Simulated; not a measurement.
Start from this file.

```cif
data_structure
_symmetry_space_group_name_H-M 'P 1'
_symmetry_Int_Tables_number 1
_cell_length_a 10.4810
_cell_length_b 3.6460
_cell_length_c 4.2990
_cell_angle_alpha 90.000
_cell_angle_beta 90.000
_cell_angle_gamma 90.000
_cell_volume 164.28
loop_
_atom_site_label
_atom_site_type_symbol
_atom_site_fract_x
_atom_site_fract_y
_atom_site_fract_z
_atom_site_occupancy
Ge1 Ge 0.12116 0.25000 0.13080 1
Ge2 Ge 0.37884 0.75000 0.63080 1
Ge3 Ge 0.62116 0.25000 0.36920 1
Ge4 Ge 0.87884 0.75000 0.86920 1
S1 S 0.85031 0.25000 0.49451 1
S2 S 0.64969 0.75000 0.99451 1
S3 S 0.35031 0.25000 0.00549 1
S4 S 0.14969 0.75000 0.50549 1
```

### Characterise the structure given above.

This is GeS. Its lattice is primitive orthorhombic, its space group Pnma (No. 62). Cell content: 4 Ge, 4 S, that is 4 formula units. The neighbours of Ge are three S in a trigonal pyramidal arrangement at 2.45 to 2.46 Å. S is coordinated by three Ge in a trigonal pyramidal arrangement at 2.45 to 2.46 Å. The contacts within bonding distance build GeS layers parallel to (100).

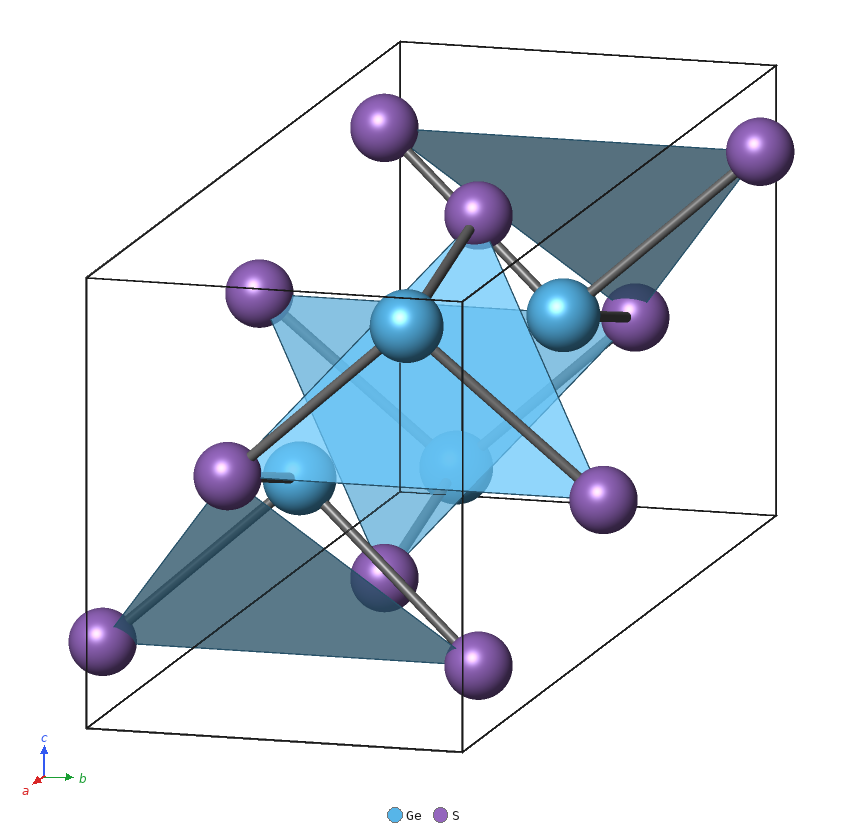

The crystal in a polyhedral representation, seen slightly off an axis. The lines enclose the conventional unit cell; boundary atoms appear with their images. A few atoms beyond the faces are included. Colours: germanium blue, sulfur purple.

Provenance: a structure as deposited in the Crystallography Open Database. The atoms were relaxed in a fixed cell with DFT, PBE, plane-wave PAW, scalar-relativistic.

The run behind this (8 atoms in its input) took 75 s (wall time) on one thread of Arm Neoverse V2, with a peak memory of 0.62 GiB. Launch command: `dft run input.yaml --threads 1 --pin off --max-ram 3072MiB --backend cpu --events-out ev --progress --plain --runs-dir out`. The host was shared with other jobs. The program was a development build.
